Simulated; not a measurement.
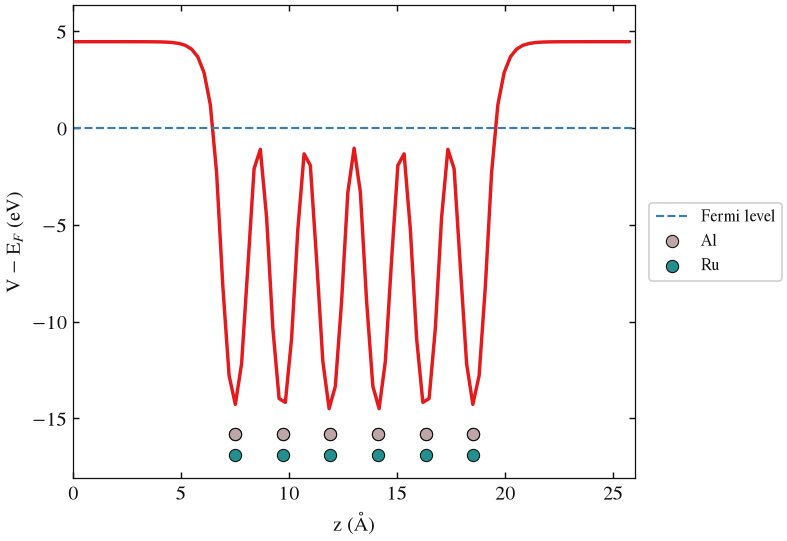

Plane-averaged electrostatic potential energy of an electron across the slab; circles at the bottom mark the heights of the atoms.

This input was run:

```
crystal:
  lattice:
    - [4.6715837661, 0.0, 0.0]
    - [-2.2687706645, 4.0836717002, 0.0]
    - [0.0, 0.0, 26.0442584141]
  atoms:
    - { symbol: Al, position: [0.1709883338, 0.3290116662, 0.2879713402] }
    - { symbol: Al, position: [0.8290116662, 0.6709883338, 0.2879713402] }
    - { symbol: Ru, position: [0.5, 0.0, 0.2879713402] }
    - { symbol: Al, position: [0.3290116662, 0.6709883338, 0.3727828041] }
    - { symbol: Al, position: [0.6709883338, 0.3290116662, 0.3727828041] }
    - { symbol: Ru, position: [0.0, 0.0, 0.3727828041] }
    - { symbol: Al, position: [0.6709883338, 0.8290116662, 0.457594268] }
    - { symbol: Al, position: [0.3290116662, 0.1709883338, 0.457594268] }
    - { symbol: Ru, position: [0.0, 0.5, 0.457594268] }
    - { symbol: Al, position: [0.8290116662, 0.1709883338, 0.542405732] }
    - { symbol: Al, position: [0.1709883338, 0.8290116662, 0.542405732] }
    - { symbol: Ru, position: [0.5, 0.5, 0.542405732] }
    - { symbol: Al, position: [0.1709883338, 0.3290116662, 0.6272171959] }
    - { symbol: Al, position: [0.8290116662, 0.6709883338, 0.6272171959] }
    - { symbol: Ru, position: [0.5, 0.0, 0.6272171959] }
    - { symbol: Al, position: [0.3290116662, 0.6709883338, 0.7120286598] }
    - { symbol: Al, position: [0.6709883338, 0.3290116662, 0.7120286598] }
    - { symbol: Ru, position: [0.0, 0.0, 0.7120286598] }
basis:
  ecutwfc: 420
kpoints:
  mp_grid: { grid: [9, 9, 1] }
hamiltonian:
  xc: pbe
scf:
  occupations: { method: gaussian, width: 0.05 }
output:
  forces: true
  stress: true
  eigenvalues: true
  write_density: true
  write_potential: true
  elf: true
  volumetric_format: npy
efield:
  axis: 3
  dipole_correction: true
  ramp_width: 0.04
```

Run as:
```bash
dft run input.yaml --threads 2 --pin off --max-ram 5120MiB --backend cpu --events-out ev --progress --plain --runs-dir out
```

> What is the work function?

The work function is 4.46 eV, the same on both faces. The two vacuum levels agree, so the slab has no net dipole along its normal.

> How thick are slab and vacuum?

The outermost atoms are 11.0 Å apart, which leaves 15.0 Å of vacuum in a cell 26.0 Å high.

The atoms aren't at rest in this cell (largest force 1.2 eV/Å), so the relaxed material can differ.

Timing: the PBE single point behind this (18 atoms in its input) needed 2.8 min (wall time) on 2 threads of AMD EPYC 7R43 (Zen 3), with a peak memory of 1.5 GiB. The host was shared, and the program was a development build.
